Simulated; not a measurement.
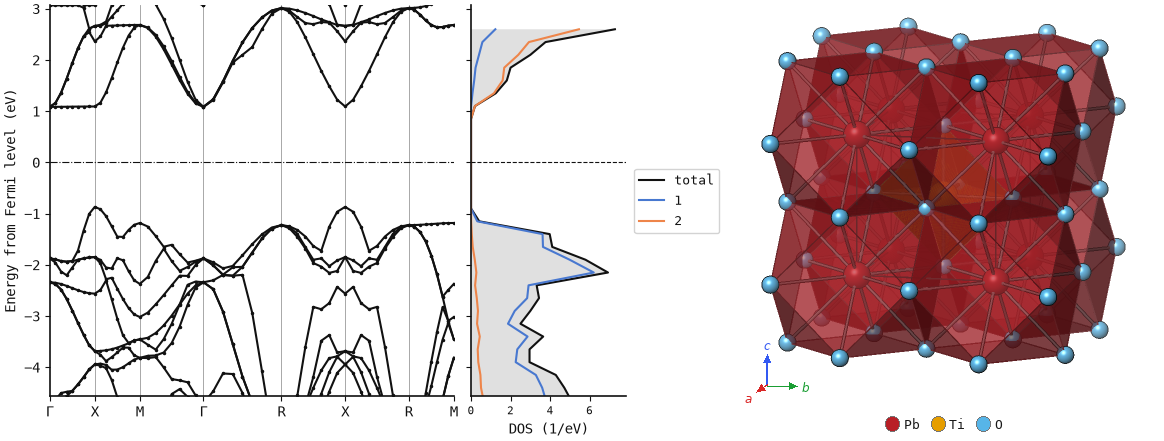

Band structure and density of states, beside the structure. Energies are counted from the Fermi level. The path runs straight from each named point to the next. The partial curves are projected on Löwdin-orthogonalised atomic shells.

Structure: TiPbO$_{3}$, space group Pm-3m (No. 221), 5 atoms in the cell, a database entry, rescaled; a = 3.98 Å, b = 3.98 Å, c = 3.98 Å, α = 90.00°, β = 90.00°, γ = 90.00°.

DFT with r2SCAN, PAW plane waves, no spin polarisation, 7×7×7 k mesh, 500 eV cutoff, Fermi-Dirac smearing of 0.045 eV.

> The numbered curves are projections. Which is which? The candidates: O 2p, Ti 3d.

1 is O 2p; 2 is Ti 3d.

> Read off the fundamental gap and say whether it is direct.

The material is gapped. The gap along this path is 1.95 eV, from the valence-band top at X to the conduction-band bottom at Γ; the smallest direct gap, at X, is only slightly larger at 1.96 eV.

The cell is at −6 GPa in this functional. Spin-orbit coupling is left out, which matters for Pb.

Timing: the run behind this (5 atoms in its input) took 40 s (wall time) on one thread (processor not recorded). The program was a development build.
